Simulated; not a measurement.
Mg2C3: several calculations on one system

Part 1: Relaxation

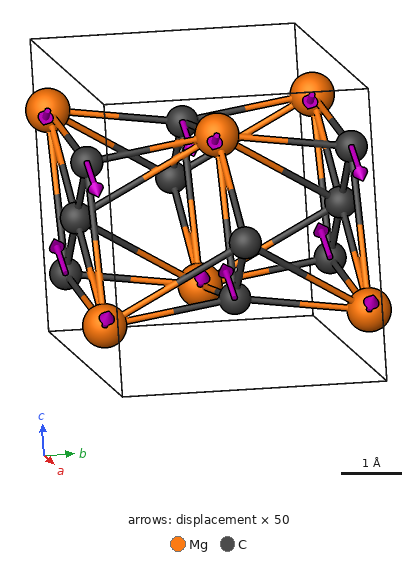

This is a relaxation of solid Mg2C3 (set up in C2/m). The starting structure is drawn; purple arrows show the displacements (the part carried along by the change of the cell is left out), 50 times their true length.

Style: ball-and-stick. Shown: the cell of the calculation, slightly off an axis.

Case: uniaxial strain along a of +3.0 %; b, c and atoms relaxed.

Method: DFT PBEsol, scalar-relativistic, plane waves, PAW.

Input
```yaml
crystal:
  lattice:
    - [4.9411028024, 0.0, 0.0]
    - [0.0, 4.6198793526, 0.0]
    - [-1.2429682254, 0.0, 4.7936526247]
  atoms:
    - { symbol: Mg, position: [0.3106649534, 0.5, 0.2011900022] }
    - { symbol: Mg, position: [0.6893350466, 0.5, 0.7988099978] }
    - { symbol: Mg, position: [0.8106649534, 0.0, 0.2011900022] }
    - { symbol: Mg, position: [0.1893350466, 0.0, 0.7988099978] }
    - { symbol: C, position: [0.7975275629, 0.5, 0.2643487913] }
    - { symbol: C, position: [0.2024724371, 0.5, 0.7356512087] }
    - { symbol: C, position: [0.0, 0.5, 0.5] }
    - { symbol: C, position: [0.2975275629, 0.0, 0.2643487913] }
    - { symbol: C, position: [0.7024724371, 0.0, 0.7356512087] }
    - { symbol: C, position: [0.5, 0.0, 0.5] }
basis:
  ecutwfc: 420
kpoints:
  mp_grid: { grid: [6, 6, 6] }
hamiltonian:
  xc: pbesol
scf:
  occupations: { method: gaussian, width: 0.02 }
output:
  forces: true
  stress: true
  eigenvalues: true
relax:
  adjacent_minimum: "off"
  f_tol: 0.008
  max_steps: 40
  cell: { stress_tol: 0.015, fix: [a, angles] }
```

Launched with:
```bash
dft run input.yaml --threads 1 --pin off --max-ram 2560MiB --backend cpu --events-out ev --progress --plain --runs-dir out
```

**Atoms of which element are displaced furthest, and by how much?**

Carbon: up to 0.018 Å, against 0.009 Å for magnesium.

**What did the optimiser do to the structure, and how much energy did it gain?**

Over 5 accepted moves (7 points after the start) the energy falls by 0.5 meV per atom. Largest force component: 0.19 eV/Å at the start, 0.0012 eV/Å at the end. The pressure goes from −1.79 to −0.86 GPa. The SCF was repeated twice at an unchanged geometry on a basis and grid sized afresh for the cell, which shifted the energy by 0.1 meV per atom at most. The largest moves relative to the cell, 0.018 Å, are those of C5, C6, C8 and C9. C5 goes along [−3 0 2]. Largest moves by element: C 0.018 Å, Mg 0.009 Å. Cell: a unchanged at 4.941 Å, b 4.620 → 4.629 Å (+0.2 %), c 4.952 → 4.918 Å (−0.7 %). Volume −0.5 %. Near-neighbour distances that change, for instance: Mg1–C6 2.829 → 2.792 Å, Mg1–C5 2.347 → 2.325 Å, Mg1–C5 (another image) 2.631 → 2.653 Å, Mg1–C7 2.385 → 2.377 Å. The space group stays C2/m (No. 12). Cost: 47 s on 1 thread of AMD EPYC 9R45 96-Core Processor (Zen 5), on a shared host, peak memory 0.6 GiB.

Part 2: Relaxation

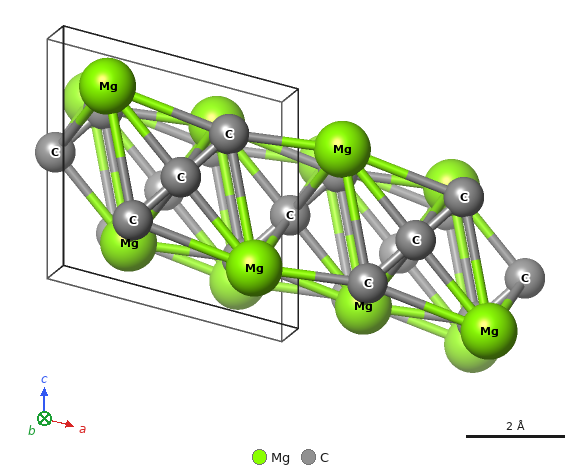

Starting structure of crystalline Mg$_{2}$C$_{3}$ (set up in C2/m). A ball-and-stick model of the cell of the calculation, repeated 2 × 1 × 1 with one cell outlined, seen from a free direction.

Case: uniaxial strain along a of +4.5 %; b, c and atoms relaxed.

Level of theory: DFT PBEsol, scalar-relativistic, plane waves, PAW.

Input
```yaml
crystal:
  lattice:
    - [5.0130606102, 0.0, 0.0]
    - [0.0, 4.602423889, 0.0]
    - [-1.2610697044, 0.0, 4.7755405871]
  atoms:
    - { symbol: Mg, position: [0.3122545045, 0.5, 0.2026132233] }
    - { symbol: Mg, position: [0.6877454955, 0.5, 0.7973867767] }
    - { symbol: Mg, position: [0.8122545045, 0.0, 0.2026132233] }
    - { symbol: Mg, position: [0.1877454955, 0.0, 0.7973867767] }
    - { symbol: C, position: [0.7947378025, 0.5, 0.2661795964] }
    - { symbol: C, position: [0.2052621975, 0.5, 0.7338204036] }
    - { symbol: C, position: [0.0, 0.5, 0.5] }
    - { symbol: C, position: [0.2947378025, 0.0, 0.2661795964] }
    - { symbol: C, position: [0.7052621975, 0.0, 0.7338204036] }
    - { symbol: C, position: [0.5, 0.0, 0.5] }
basis:
  ecutwfc: 420
kpoints:
  mp_grid: { grid: [6, 6, 6] }
hamiltonian:
  xc: pbesol
scf:
  occupations: { method: gaussian, width: 0.02 }
output:
  forces: true
  stress: true
  eigenvalues: true
  write_density: true
  write_potential: true
  elf: true
  volumetric_format: npy
relax:
  adjacent_minimum: "off"
  f_tol: 0.008
  max_steps: 40
  cell: { stress_tol: 0.015, fix: [a, angles] }
```

Command:
```bash
dft run input.yaml --threads 1 --pin off --max-ram 2560MiB --backend cpu --events-out ev --progress --plain --runs-dir out
```

> What does the optimiser find from here?

The energy falls by 1.0 meV per atom in 6 accepted moves (8 points after the start). The largest force component goes from 0.29 to 0.00044 eV/Å. The pressure goes from −2.69 to −1.22 GPa. The SCF was repeated twice at an unchanged geometry on a basis and grid sized afresh for the cell, which shifted the energy by 0.1 meV per atom at most. The largest moves relative to the cell, 0.018 Å, are those of C5, C6, C8 and C9. C9 goes along [3 0 −2]. Largest moves by element: C 0.018 Å, Mg 0.010 Å. The drawn cell changes as follows: a unchanged at 5.013 Å, b 4.602 → 4.620 Å (+0.4 %), c 4.939 → 4.886 Å (−1.1 %); the volume changes by −0.7 %. Some distances before and after: Mg1–C6 2.809 → 2.764 Å, Mg1–C5 2.358 → 2.336 Å, Mg1–C5 (another image) 2.692 → 2.713 Å, Mg1–C8 2.327 → 2.338 Å. The space group stays C2/m (No. 12). The run took 54 s on 1 thread of AMD EPYC 9R45 96-Core Processor (Zen 5) (shared host), peak memory 0.62 GiB.

Step by step:

```tsv
step	E − E(0), meV/atom	largest force component, eV/Å	pressure, GPa	volume, Å³/atom	note
0	0.00	0.2862	-2.69	11.018	
1	-0.77	0.0908	-1.73	10.974	
2	-1.01	0.0388	-1.19	10.947	
3	-1.06	0.0419	-1.24	10.954	
4	-1.11	0.0219	-1.19	10.936	
5	-1.10	0.0007	-1.22	10.943	
6	-1.00	0.0010	-1.24	10.943	same geometry, new basis
7	-1.01	0.0005	-1.22	10.942	
8	-1.01	0.0004	-1.22	10.942	same geometry, new basis
```

After the run, drawn alike:

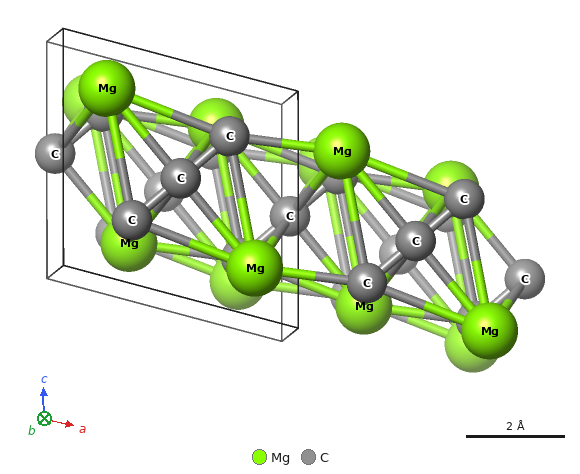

Part 3: Series

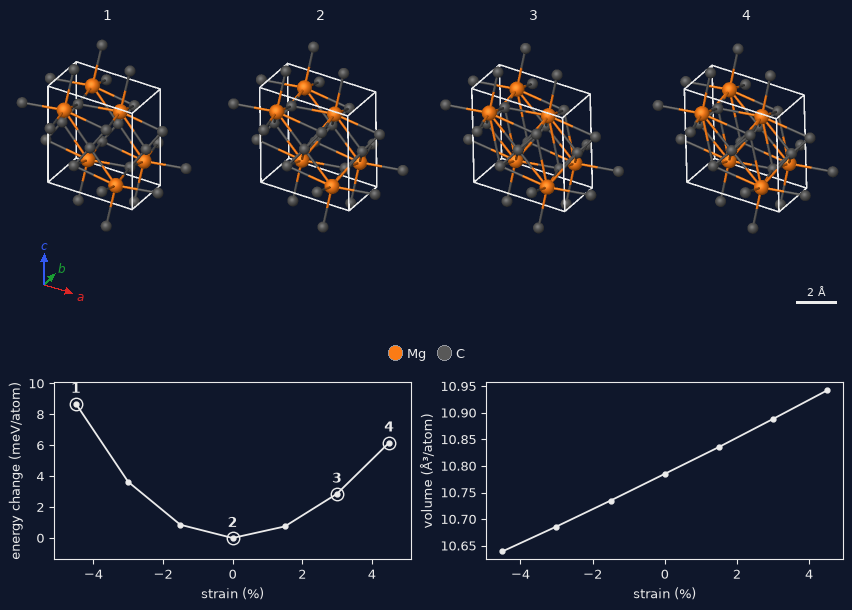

Members of a series of calculations on solid Mg2C3 (set up in C2/m), marked on the first curve. Style: ball-and-stick. Shown: the cell of the calculation, slightly off an axis.

The calculation used DFT PBEsol, scalar-relativistic, plane waves, PAW. Set-up: plane-wave cutoff 420 eV; k-point mesh 6 × 6 × 6; occupations gaussian; smearing width 0.02 eV; no spin polarisation.

Q: Describe the series.

A: Uniaxial strain along a; b, c and atoms relaxed. 1 (strain −4.5 %): energy change 8.7 meV/atom, volume 10.64 Å³ per atom. 2 (strain 0.0 %): energy change 0.0 meV/atom, volume 10.79 Å³ per atom. 3 (strain 3.0 %): energy change 2.9 meV/atom, volume 10.89 Å³ per atom. 4 (strain 4.5 %): energy change 6.2 meV/atom, volume 10.94 Å³ per atom. The rest compares 1 with 4. The drawn cell changes as follows: a 4.581 → 5.013 Å (+9.4 %), b 4.719 → 4.620 Å (−2.1 %), c 5.057 → 4.886 Å (−3.4 %), β 103.3° → 104.8°; the volume changes by +2.8 %. Among the bonded contacts that change: C–Mg 2.382 → 2.338 to 2.713 Å, C–Mg 2.921 → 2.764 Å, C–Mg 2.241 → 2.231 to 2.336 Å.
